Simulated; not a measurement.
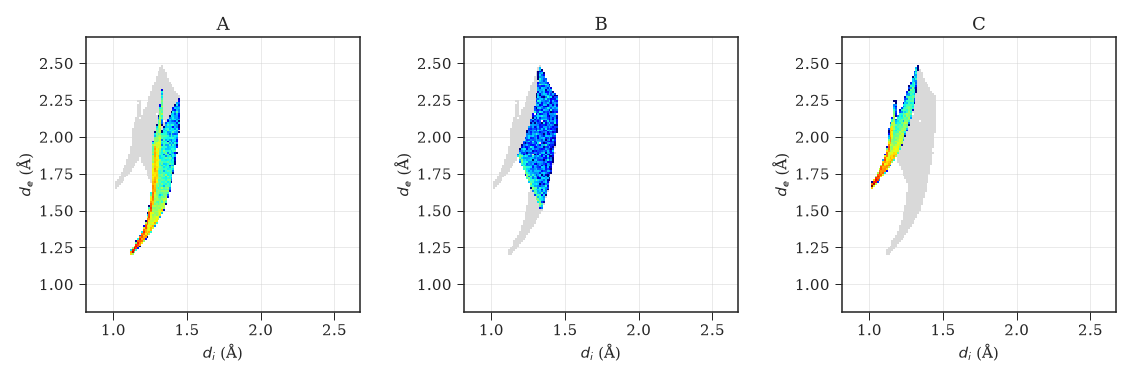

Fingerprint plots of the Hirshfeld surface computed for one HO unit (covalently bonded non-metal atoms) in CaHClO (P6_3mc), each panel colouring one kind of contact over the whole plot in grey. The kinds are H···Ca, H···Cl, O···Ca, in shuffled order.

The surface is where the fragment's share of the procrystal density (the sum of the densities of spherically averaged neutral Hartree-Fock atoms) equals one half. d_i and d_e are the distances from the surface to the nearest nucleus inside and outside. X–H bonds are as in the structure, not normalised.

Origin of the cell: the input geometry of an electronic-structure calculation (not necessarily at equilibrium).

```cif
data_structure
_symmetry_space_group_name_H-M 'P6_3mc'
_symmetry_Int_Tables_number 186
_cell_length_a 3.8698
_cell_length_b 3.8698
_cell_length_c 9.8098
_cell_angle_alpha 90.000
_cell_angle_beta 90.000
_cell_angle_gamma 120.000
_cell_volume 127.23
loop_
_atom_site_label
_atom_site_type_symbol
_atom_site_symmetry_multiplicity
_atom_site_Wyckoff_symbol
_atom_site_fract_x
_atom_site_fract_y
_atom_site_fract_z
_atom_site_occupancy
Ca1 Ca 2 b 0.33333 0.66667 0.00007 1
H1 H 2 a 0.00000 0.00000 0.16694 1
Cl1 Cl 2 b 0.33333 0.66667 0.31667 1
O1 O 2 a 0.00000 0.00000 0.06812 1
```

> Which panel shows which contact, and what share of the surface does each take?

A: O···Ca, 53 % of the area, smallest d_i + d_e about 2.3 Å. B: H···Ca, 12 % of the area, smallest d_i + d_e about 2.9 Å. C: H···Cl, 34 % of the area, smallest d_i + d_e about 2.7 Å.

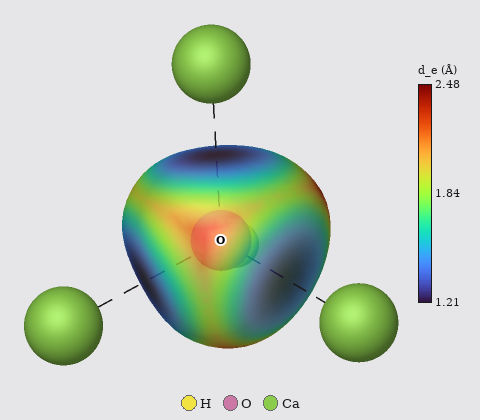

Hirshfeld surface computed for one HO unit (covalently bonded non-metal atoms) in CaHClO in space group P6_3mc, coloured by d_e. Dashed lines lead to the closest neighbours outside.

The PBE single point behind this (16 atoms in its input) took 1.7 s on 4 threads of Intel Xeon Platinum 8259CL (Skylake/Cascade Lake). Command: `dft run input.yaml --threads 4 --pin off --max-ram 5120MiB --backend cpu --events-out ev --progress --plain --runs-dir out`. The host was shared, so the time is rough. The program was a development build.
